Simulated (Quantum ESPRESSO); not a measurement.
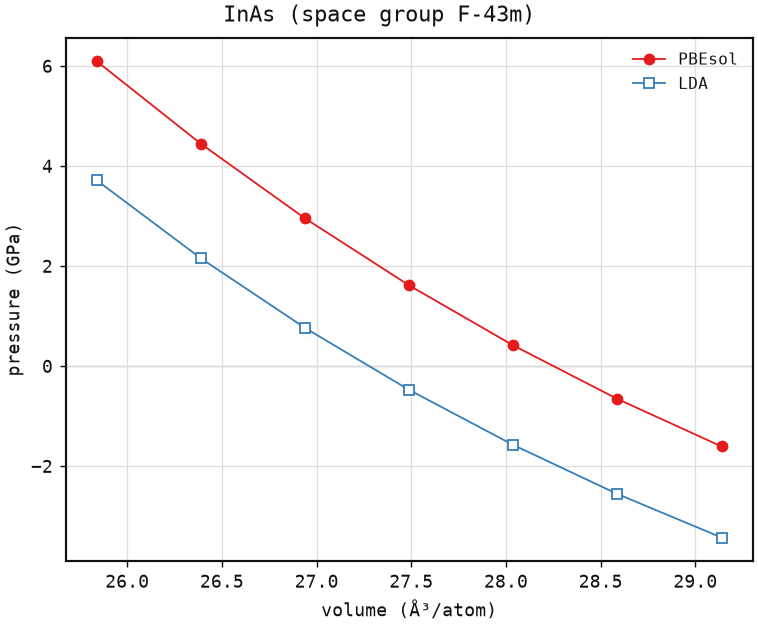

The figure shows the pressure against volume, with one curve for each functional, for InAs (space group F-43m).

Method: plane-wave DFT, no spin polarisation; energies at scaled volumes of the given cell, shape and fractions fixed, counted from the fit's minimum, third-order Birch-Murnaghan fit (Quantum ESPRESSO 7.5). All runs: no spin polarisation.

```csv
setting,value
k mesh,8×8×8
occupations,Fermi–Dirac
smearing width,0.05 eV
```

Settings that differ: PBEsol: density cutoff 4570 eV, wave cutoff 1140 eV, potentials PseudoDojo-0.4.1-SR-PBEsol-standard; LDA: density cutoff 4350 eV, wave cutoff 1090 eV, potentials PseudoDojo-0.4.1-SR-LDA-standard.

The numbers behind the figure:

PBEsol:
```
volume (Å³/atom)  pressure (GPa)
           25.84            6.09
           26.39            4.44
           26.94            2.95
           27.49            1.61
           28.04            0.41
           28.59           -0.66
           29.14           -1.61
```

LDA:
```
volume (Å³/atom)  pressure (GPa)
           25.84            3.71
           26.39            2.15
           26.94            0.76
           27.49           -0.48
           28.04           -1.58
           28.59           -2.56
           29.14           -3.43
```

Wall-clock times with 2 atoms in the input: LDA single point (7 runs), 38 to 43 s each; PBEsol single point (7 runs), 42 to 43 s each; LDA equation of state, 4.7 min; PBEsol equation of state, 4.9 min. They ran on one thread of Arm Neoverse V1. Launch command: `OMP_NUM_THREADS=1 pw.x -in pw.in > pw.out`. This isn't a like-for-like benchmark. The hosts were shared with other jobs.
